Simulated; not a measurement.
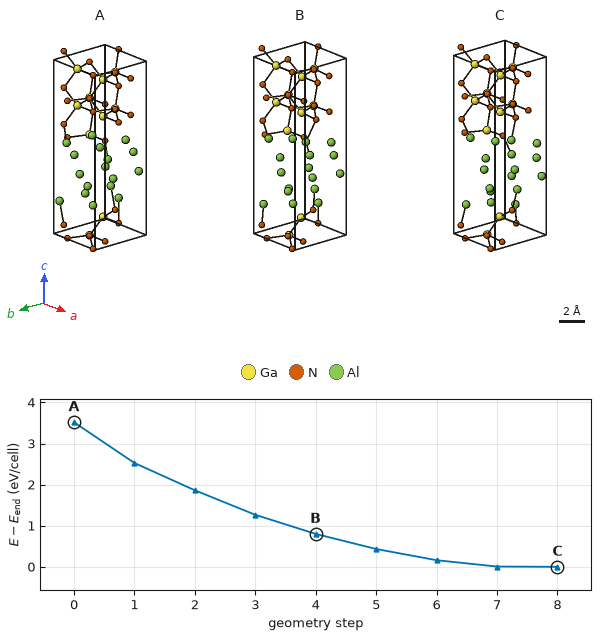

Frames of a relaxation of an interface cell of composition Al6Ga5N5, marked on the history of the run. Style: ball-and-stick. Shown: the cell of the calculation (origin shifted), from a free direction.

Case: film shifted by (0, 0) in the plane.

Method: DFT PBE, scalar-relativistic, plane waves, PAW. (plane-wave cutoff 420 eV; k-point mesh 7 × 6 × 2; occupations gaussian; smearing width 0.1 eV; no spin polarisation; cell relaxed at fixed a, b, gamma, alpha, beta; force threshold 0.02 eV/Å; at most 70 steps)

What happens along the run?

The run was cut off at its time limit before it had confirmed the relaxation, so the last structure need not be the relaxed one. Over 8 geometry steps the energy falls by 3.518 eV per cell of the calculation. The largest force component goes from 1.7 to 0.018 eV/Å. Pressure: −0.05 GPa at the start and −0.08 GPa at the end. The atom that moves furthest relative to the cell is an Al atom (1.11 Å roughly along [3 −2 1]). By element the largest moves are Al 1.11 Å, Ga 0.30 Å, N 0.29 Å. The volume changes by +2.5 %, with a unchanged at 5.243 Å, b unchanged at 5.574 Å, c 15.303 → 15.683 Å (+2.5 %). Near-neighbour distances that change, for instance: Al–N 2.603 → 1.901 Å, Al–N 2.387 → 1.901 Å, Al–N 2.268 → 1.881 Å, Al–N 2.220 → 1.881 Å. New bonds form: Al–N (2.60 → 1.90 Å). Among the angles between lasting bonds that change: Ga–N–Al 71.9° → 96.9°, Ga–N–Al 153.8° → 129.7°, Ga–N–Al 78.8° → 95.0°. From step 0 to 4: an Al atom moves most (0.65 Å), volume +1.6 %, energy −2.717 eV per cell of the calculation. From step 4 to 8: an Al atom moves most (0.53 Å), volume +0.8 %, energy −0.801 eV per cell of the calculation.

| step | E − E(0), meV/atom | largest force component, eV/Å | pressure, GPa | volume, Å³/atom |
| --- | --- | --- | --- | --- |
| 0 | 0.00 | 1.6530 | -0.05 | 13.977 |
| 1 | -30.96 | 1.1342 | -0.83 | 14.126 |
| 2 | -51.73 | 1.1364 | 0.53 | 14.057 |
| 3 | -70.35 | 0.6500 | 0.21 | 14.153 |
| 4 | -84.90 | 0.5540 | 0.11 | 14.205 |
| 5 | -96.37 | 0.5514 | -0.13 | 14.267 |
| 6 | -104.89 | 0.4040 | -0.01 | 14.283 |
| 7 | -109.71 | 0.0979 | -0.15 | 14.333 |
| 8 | -109.94 | 0.0180 | -0.08 | 14.324 |

Run time: the PBE cell relaxation behind this (32 atoms in its input) was stopped at its time limit after 25 min of wall time on 4 threads of AMD EPYC 7R43 (Zen 3), with a peak memory of 3.2 GiB. The command was `dft run input.yaml --threads 4 --pin off --max-ram 10240MiB --backend cpu --events-out ev --progress --plain --runs-dir out`. The host was shared, and the program was a development build.
